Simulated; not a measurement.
# NiBi (P6_3/mmc): convergence with smearing width

Aim: find how far smearing width must go before the results for NiBi settle, at PBEsol. This setting moves, with any that are tied to it; all else stays.

Program: an electronic-structure code. These are calculated values, not measurements. Logs are shortened: lines on timing, memory, paths and dates and some standing lists are left out, and cuts for length are marked.

**1. The crystal as given**

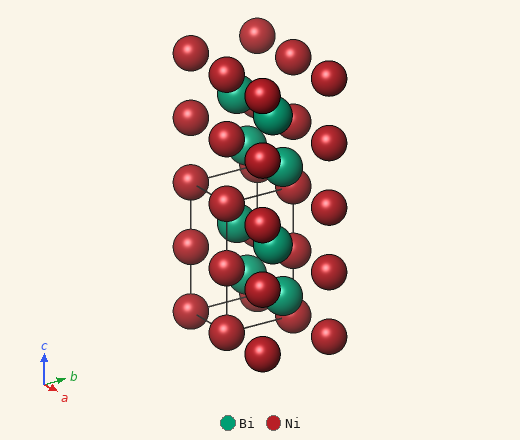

The structure, seen slightly off an axis (bismuth teal, nickel red).

The cell comes from a database or a generator and needn't be the stable form of this composition.

**2. With smearing width 0.3 eV**

input.yaml

```yaml
crystal:
  lattice:
    - [4.1179380196, 0.0, 0.0]
    - [-2.0589690098, 3.5662389362, 0.0]
    - [0.0, 0.0, 5.24380966]
  atoms:
    - { symbol: Bi, position: [0.6666666667, 0.3333333333, 0.75] }
    - { symbol: Bi, position: [0.3333333333, 0.6666666667, 0.25] }
    - { symbol: Ni, position: [0.0, 0.0, 0.0], spin: 1.0, spin_axis: [1.0, 0.0, 0.0] }
    - { symbol: Ni, position: [0.0, 0.0, 0.5], spin: 1.0, spin_axis: [1.0, 0.0, 0.0] }
hamiltonian:
  xc: pbesol
  pseudopotentials: { kind: paw_fr }
magnetization:
  noncollinear: true
  spin_orbit: true
kpoints:
  mp_grid: { grid: [6, 6, 4] }
scf:
  occupations: { method: gaussian, width: 0.3 }
output:
  forces: true
  stress: true
  eigenvalues: true
```

Potentials or basis: built-in PAW.

Command:

```
dft run input.yaml --threads 2 --pin off --max-ram 5632MiB --backend cpu --events-out ev --progress --plain --runs-dir out
```

Standard output:

```text
[... 91 lines left out ...]
  k-point 1: bands = ["-88.0524", "-88.0524", "-88.0484", "-88.0484", "-50.1116", "-50.1116", "-50.0998", "-50.0998", "-47.9298", "-47.9298", "-47.9133", "-47.9133", "-47.9087", "-47.9087", "-47.8981", "-47.8981", "-9.6425", "-9.6425", "-9.6173", "-9.6173", "-9.6078", "-9.6078", "-9.6033", "-9.6033", "-6.6829", "-6.6829", "-6.6676", "-6.6676", "-6.6568", "-6.6568", "-6.6138", "-6.6138", "-6.6043", "-6.6043", "-6.5977", "-6.5977", "1.5727", "1.5727", "3.9389", "3.9389", "10.0726", "10.0726", "11.2927", "11.2927", "11.5739", "11.5739", "12.0139", "12.0139", "12.4645", "12.4645", "12.5456", "12.5456", "12.5953", "12.5953", "12.6780", "12.6780", "13.2409", "13.2409", "13.3072", "13.3072", "14.2732", "14.2732", "14.7426", "14.7426", "16.4342", "16.4342", "16.4469", "16.4469", "16.7464", "16.7464", "17.4781", "17.4781", "18.0897", "18.0897", "19.2046", "19.2046", "20.7278", "20.7278", "20.9687", "20.9687"]
  k-point 2: bands = ["-88.0504", "-88.0504", "-88.0504", "-88.0504", "-50.1056", "-50.1056", "-50.1056", "-50.1056", "-47.9140", "-47.9140", "-47.9140", "-47.9140", "-47.9110", "-47.9110", "-47.9110", "-47.9110", "-9.6249", "-9.6249", "-9.6249", "-9.6249", "-9.6105", "-9.6105", "-9.6105", "-9.6105", "-6.6719", "-6.6719", "-6.6719", "-6.6719", "-6.6404", "-6.6404", "-6.6404", "-6.6404", "-6.5985", "-6.5985", "-6.5985", "-6.5985", "2.5239", "2.5239", "2.5239", "2.5239", "11.4879", "11.4879", "11.4879", "11.4879", "12.0688", "12.0688", "12.0688", "12.0688", "12.2258", "12.2258", "12.2258", "12.2258", "12.9049", "12.9049", "12.9049", "12.9049", "12.9064", "12.9064", "12.9064", "12.9064", "14.1332", "14.1332", "14.1332", "14.1332", "16.1638", "16.1638", "16.1638", "16.1638", "17.2005", "17.2005", "17.2005", "17.2005", "19.3332", "19.3332", "19.3332", "19.3332", "20.5184", "20.5184", "20.5184", "20.5184"]
  k-point 38: bands = ["-88.0504", "-88.0504", "-88.0504", "-88.0504", "-50.1057", "-50.1057", "-50.1057", "-50.1057", "-47.9141", "-47.9141", "-47.9140", "-47.9140", "-47.9112", "-47.9112", "-47.9111", "-47.9111", "-9.6308", "-9.6308", "-9.6254", "-9.6254", "-9.5992", "-9.5992", "-9.5947", "-9.5947", "-6.6764", "-6.6764", "-6.6583", "-6.6583", "-6.6317", "-6.6317", "-6.6211", "-6.6211", "-6.6009", "-6.6009", "-6.5916", "-6.5916", "3.7194", "3.7194", "3.7201", "3.7201", "9.0244", "9.0244", "9.0482", "9.0482", "11.0383", "11.0383", "11.1787", "11.1787", "12.2640", "12.2640", "12.3480", "12.3480", "12.8240", "12.8240", "12.8524", "12.8524", "12.9659", "12.9659", "13.0374", "13.0374", "13.2879", "13.2879", "13.2986", "13.2986", "13.9514", "13.9514", "13.9740", "13.9740", "17.4667", "17.4667", "17.8264", "17.8264", "20.0926", "20.0926", "20.3391", "20.3391", "22.6651", "22.6651", "22.6766", "22.6766"]
```

It took 56 s on 2 threads of Arm Neoverse V2, shared host; peak memory 0.89 GiB.

Results:

```
Free energy            : -36176.3438 eV
Pressure               : -1.7 GPa
Band gap on the k mesh : none (metal or under the smearing width)
Net moment             : 0.00 μB per cell
Absolute moment        : 0.00 μB per cell
```

**3. With smearing width 0.2 eV**

input.yaml, as its differences from that of step 2:

```diff
@@ -19,3 +19,3 @@
 scf:
-  occupations: { method: gaussian, width: 0.3 }
+  occupations: { method: gaussian, width: 0.2 }
 output:
```

Potentials or basis: built-in PAW.

Command:

```
dft run input.yaml --threads 2 --pin off --max-ram 5632MiB --backend cpu --events-out ev --progress --plain --runs-dir out
```

It took 56 s on 2 threads of Arm Neoverse V2, shared host; peak memory 0.88 GiB.

Results:

| Property | Result |
| --- | --- |
| Free energy | -36176.3059 eV |
| Pressure | -1.8 GPa |
| Band gap on the k mesh | none (metal or under the smearing width) |
| Net moment | 0.00 μB per cell |
| Absolute moment | 0.00 μB per cell |

**4. With smearing width 0.15 eV**

input.yaml, as its differences from that of step 3:

```diff
@@ -19,3 +19,3 @@
 scf:
-  occupations: { method: gaussian, width: 0.2 }
+  occupations: { method: gaussian, width: 0.15 }
 output:
```

Command:

```
dft run input.yaml --threads 2 --pin off --max-ram 5632MiB --backend cpu --events-out ev --progress --plain --runs-dir out
```

Wall time 58 s (2 threads of Arm Neoverse V2, shared host); peak memory 0.88 GiB.

Results:

| Item | Value |
| --- | --- |
| Free energy | -36176.2920 eV |
| Pressure | -1.8 GPa |
| Band gap on the k mesh | none (metal or under the smearing width) |
| Net moment | 0.00 μB per cell |
| Absolute moment | 0.00 μB per cell |

**5. With smearing width 0.1 eV**

input.yaml, as its differences from that of step 4:

```diff
@@ -19,3 +19,3 @@
 scf:
-  occupations: { method: gaussian, width: 0.15 }
+  occupations: { method: gaussian, width: 0.1 }
 output:
```

Command:

```
dft run input.yaml --threads 2 --pin off --max-ram 5632MiB --backend cpu --events-out ev --progress --plain --runs-dir out
```

Wall time 59 s (2 threads of Arm Neoverse V2, shared host); peak memory 0.89 GiB.

Results:

* Free energy: -36176.2813 eV
* Pressure: -1.8 GPa
* Band gap on the k mesh: none (metal or under the smearing width)
* Net moment: 0.00 μB per cell
* Absolute moment: 0.00 μB per cell

**6. With smearing width 0.05 eV**

input.yaml, as its differences from that of step 5:

```diff
@@ -19,3 +19,3 @@
 scf:
-  occupations: { method: gaussian, width: 0.1 }
+  occupations: { method: gaussian, width: 0.05 }
 output:
```

Potentials or basis: built-in PAW.

Command:

```
dft run input.yaml --threads 2 --pin off --max-ram 5632MiB --backend cpu --events-out ev --progress --plain --runs-dir out
```

It took 59 s on 2 threads of Arm Neoverse V2, shared host; peak memory 0.88 GiB.

Results (log left out):

* Free energy: -36176.2736 eV
* Pressure: -1.8 GPa
* Band gap on the k mesh: none (metal or under the smearing width)
* Net moment: 0.00 μB per cell
* Absolute moment: 0.00 μB per cell

**7. With smearing width 0.025 eV**

input.yaml, as its differences from that of step 6:

```diff
@@ -19,3 +19,3 @@
 scf:
-  occupations: { method: gaussian, width: 0.05 }
+  occupations: { method: gaussian, width: 0.025 }
 output:
```

Command:

```
dft run input.yaml --threads 2 --pin off --max-ram 5632MiB --backend cpu --events-out ev --progress --plain --runs-dir out
```

Wall time 65 s (2 threads of Arm Neoverse V2, shared host); peak memory 0.88 GiB.

Results (log left out):

| Item | Value |
| --- | --- |
| Free energy | -36176.2713 eV |
| Pressure | -1.8 GPa |
| Band gap on the k mesh | none (metal or under the smearing width) |
| Net moment | 0.00 μB per cell |
| Absolute moment | 0.00 μB per cell |

**8. With smearing width 0.01 eV**

input.yaml, as its differences from that of step 7:

```diff
@@ -19,3 +19,3 @@
 scf:
-  occupations: { method: gaussian, width: 0.025 }
+  occupations: { method: gaussian, width: 0.01 }
 output:
```

Command:

```
dft run input.yaml --threads 2 --pin off --max-ram 5632MiB --backend cpu --events-out ev --progress --plain --runs-dir out
```

Run time: 75 s. Hardware: 2 threads of Arm Neoverse V2, shared host; peak memory 0.88 GiB.

Results (log left out):

```yaml
Free_energy: -36176.2707 eV
Pressure: -1.9 GPa
Band_gap_on_the_k_mesh: none (metal or under the smearing width)
Net_moment: 0.06 μB per cell
Absolute_moment: 0.07 μB per cell
```

**9. With smearing width 0.005 eV**

input.yaml, as its differences from that of step 8:

```diff
@@ -19,3 +19,3 @@
 scf:
-  occupations: { method: gaussian, width: 0.01 }
+  occupations: { method: gaussian, width: 0.005 }
 output:
```

Potentials or basis: built-in PAW.

Command:

```
dft run input.yaml --threads 2 --pin off --max-ram 5632MiB --backend cpu --events-out ev --progress --plain --runs-dir out
```

It took 78 s on 2 threads of Arm Neoverse V2, shared host; peak memory 0.88 GiB.

It converged, with:

| Property | Result |
| --- | --- |
| Free energy | -36176.2706 eV |
| Pressure | -1.9 GPa |
| Band gap on the k mesh | none (metal or under the smearing width) |
| Net moment | 0.07 μB per cell |
| Absolute moment | 0.07 μB per cell |

**10. Result**

```
smearing width  energy less the tightest run, at zero smearing (meV/atom)  pressure (GPa)  absolute moment (μB)  SCF cycles  CPU time (s)  peak memory (GiB)
        0.3 eV                                                      -1.66           -1.68                  0.00          15           110               0.89
        0.2 eV                                                      -1.05           -1.76                  0.00          15           110               0.88
       0.15 eV                                                      -0.78           -1.79                  0.00          16           120               0.88
        0.1 eV                                                      -0.40           -1.80                  0.00          16           120               0.89
       0.05 eV                                                      -0.01           -1.81                  0.00          17           120               0.88
      0.025 eV                                                       0.01           -1.84                  0.00          19           130               0.88
       0.01 eV                                                      -0.01           -1.85                  0.07          21           150               0.88
      0.005 eV                                                       0.00           -1.85                  0.07          21           160               0.88
```

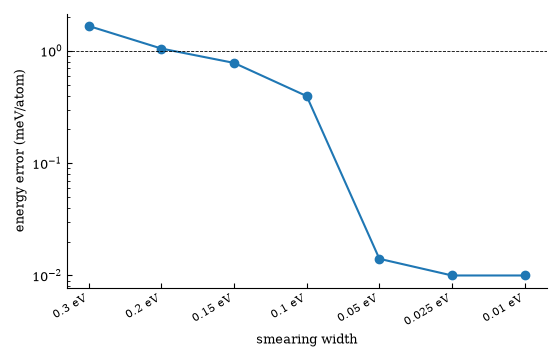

Size of the energy error against the tightest run, which is left out; errors under 0.01 meV/atom are drawn at 0.01, and the dashed line marks 1 meV/atom.

Against the tightest run, the energy stays within 1 meV/atom from 0.15 eV on; the pressure stays within 0.1 GPa from 0.2 eV on; the absolute moment stays within 0.02 μB from 0.01 eV on. Narrower smearing needs a denser k mesh, so at a fixed mesh the narrowest width isn't the most accurate. The tightest run that finished is the yardstick and may itself not be fully converged.

Caveats: the PAW data sets come from PBE, with cores solved anew for the run's functional, which leaves a small shift of forces and pressure; the starting moments weren't kept; the thresholds are loose for stress.
